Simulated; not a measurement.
A series of calculations on TiO2

**1. Relaxation**

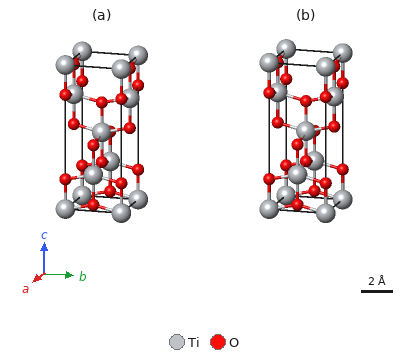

The structure of solid TiO2 (set up in I4_1/amd) before (left) and after (right) a relaxation, at one scale.

Style: ball-and-stick. Shown: the conventional cell (2 times the calculation's cell), slightly off an axis. Lengths and directions refer to the drawn axes.

Level of theory: DFT PBE+U, scalar-relativistic, plane waves, PAW. Settings: plane-wave cutoff 420 eV; k-point mesh 8 × 8 × 8; occupations gaussian; smearing width 0.02 eV; U Ti 4.0 eV; no spin polarisation; cell and atoms relaxed; force threshold 0.005 eV/Å; at most 80 steps.

**Describe what moved and what it gained.**

The largest moves relative to the cell, 0.018 Å, are those of O atoms. Ti stays in place. The drawn cell changes as follows: a = b 3.783 → 3.818 Å (+0.9 %), c 9.615 → 9.775 Å (+1.7 %); the volume changes by +3.6 %. Among the contacts that change: Ti–Ti 3.059 → 3.101 Å, O–Ti 1.936 → 1.958 Å, O–Ti 1.992 → 2.007 Å. The space group stays I4_1/amd (No. 141). Over 5 accepted moves (7 points after the start) the energy falls by 8.2 meV per atom. Largest force component: 0.0065 eV/Å at the start, 0.00022 eV/Å at the end. The pressure goes from 6.72 to 0.02 GPa. At 2 points the geometry stayed and the basis and grid were re-selected for the new cell (energy shift of 2.0 meV per atom at most each time). Cost: 60 s on 1 thread of Arm Neoverse V2, with other jobs on the host, peak memory 0.49 GiB.

**2. Relaxation**

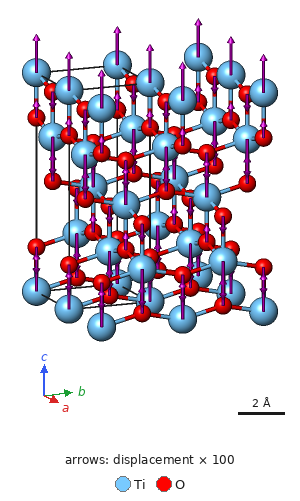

A relaxation of crystalline TiO2 (set up in Imma). The starting structure is drawn; purple arrows show the displacements (the part carried along by the change of the cell is left out), 100 times their true length.

The picture is a ball-and-stick view of the cell of the calculation, repeated 2 × 2 × 1 with one cell outlined, seen slightly off an axis.

Case: uniaxial strain along a of -3.0 %; b, c and atoms relaxed.

The calculation used DFT PBE+U, scalar-relativistic, plane waves, PAW.

The input:
```yaml
crystal:
  lattice:
    - [3.7034607042, 0.0, 0.0]
    - [0.0, 3.8466357314, 0.0]
    - [0.0, 0.0, 9.8484262268]
  atoms:
    - { symbol: Ti, position: [0.0, 0.0, 0.0016972801] }
    - { symbol: Ti, position: [0.0, 0.5, 0.2483027199] }
    - { symbol: Ti, position: [0.5, 0.5, 0.5016972801] }
    - { symbol: Ti, position: [0.5, 0.0, 0.7483027199] }
    - { symbol: O, position: [0.0, 0.5, 0.4545562906] }
    - { symbol: O, position: [0.0, 0.0, 0.204067172] }
    - { symbol: O, position: [0.0, 0.5, 0.045932828] }
    - { symbol: O, position: [0.5, 0.5, 0.2954437094] }
    - { symbol: O, position: [0.5, 0.0, 0.9545562906] }
    - { symbol: O, position: [0.5, 0.5, 0.704067172] }
    - { symbol: O, position: [0.5, 0.0, 0.545932828] }
    - { symbol: O, position: [0.0, 0.0, 0.7954437094] }
basis:
  ecutwfc: 420
kpoints:
  mp_grid: { grid: [6, 6, 4] }
hamiltonian:
  xc: pbe
  hubbard: { sites: [{ species: Ti, l: d, u_eff: 4.0 }] }
scf:
  occupations: { method: gaussian, width: 0.02 }
output:
  forces: true
  stress: true
  eigenvalues: true
  write_density: true
  write_potential: true
  elf: true
  volumetric_format: npy
relax:
  adjacent_minimum: "off"
  f_tol: 0.008
  max_steps: 40
  cell: { stress_tol: 0.015, fix: [a, angles] }
```

Launched with:
```bash
dft run input.yaml --threads 1 --pin off --max-ram 2560MiB --backend cpu --events-out ev --progress --plain --runs-dir out
```

Question: Which element moves most?

Answer: Titanium: up to 0.018 Å, against 0.013 Å for oxygen.

Question: Describe the change and its energy.

Answer: Over 6 accepted moves (8 points after the start) the energy falls by 27.7 meV per cell of the calculation. The largest force component goes from 0.49 to 0.00018 eV/Å. The pressure goes from 3.91 to 2.38 GPa. The SCF was repeated twice at an unchanged geometry on a basis and grid sized afresh for the cell, which shifted the energy by 5.5 meV per cell of the calculation at most. The largest moves relative to the cell, 0.018 Å, are those of Ti1, Ti2, Ti3 and Ti4. Ti2 goes along −c. Largest moves by element: Ti 0.018 Å, O 0.013 Å. The drawn cell changes as follows: a unchanged at 3.703 Å, b 3.847 → 3.839 Å (−0.2 %), c 9.848 → 9.958 Å (+1.1 %); the volume changes by +0.9 %. Among the contacts that change: Ti1–Ti4 3.108 → 3.158 Å, Ti1–O12 2.031 → 2.063 Å, Ti1–Ti2 3.098 → 3.089 Å, Ti1–O6 1.993 → 1.985 Å. The run took 4.7 min on 1 thread of Arm Neoverse V2 (shared host), peak memory 0.84 GiB.

**3. Series**

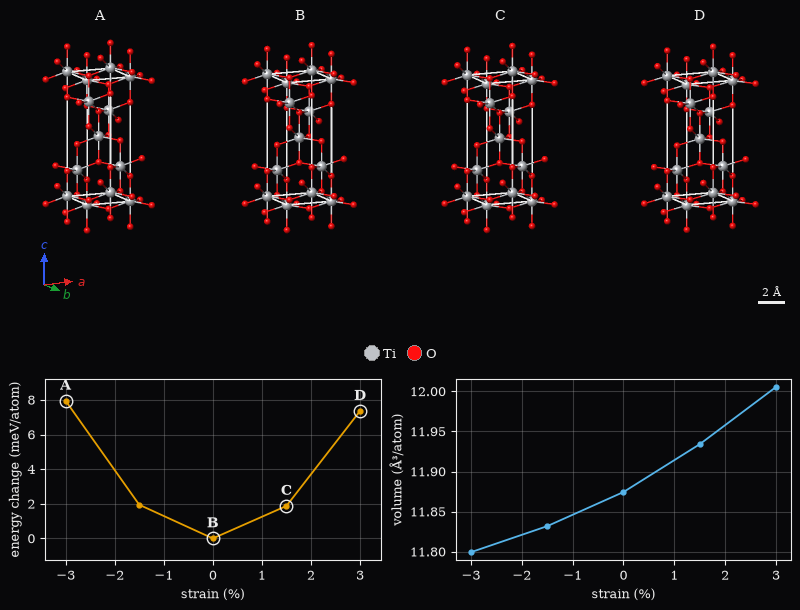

Members of a series of calculations on solid TiO$_{2}$ (set up in I4_1/amd), marked on the first curve. Style: ball-and-stick. Shown: the cell of the calculation, from a free direction.

All numbers below come from DFT PBE+U, scalar-relativistic, plane waves, PAW. Set-up: plane-wave cutoff 420 eV; k-point mesh 6 × 6 × 4; occupations gaussian; smearing width 0.02 eV; U Ti 4.0 eV; no spin polarisation.

Which kind of strain is it, and how does the structure respond?

Uniaxial strain along a; b, c and atoms relaxed. A (strain −3.0 %): energy change 7.9 meV/atom, volume 11.80 Å³ per atom. B (strain 0.0 %): energy change 0.0 meV/atom, volume 11.87 Å³ per atom. C (strain 1.5 %): energy change 1.9 meV/atom, volume 11.93 Å³ per atom. D (strain 3.0 %): energy change 7.4 meV/atom, volume 12.01 Å³ per atom. The rest compares A with D. The drawn cell changes as follows: a 3.703 → 3.933 Å (+6.2 %), b 3.839 → 3.795 Å (−1.2 %), c 9.958 → 9.653 Å (−3.1 %); the volume changes by +1.7 %. Some distances before and after: O–Ti 2.063 → 1.959 Å, O–Ti 1.917 → 2.005 Å, O–Ti 1.985 → 2.032 Å.
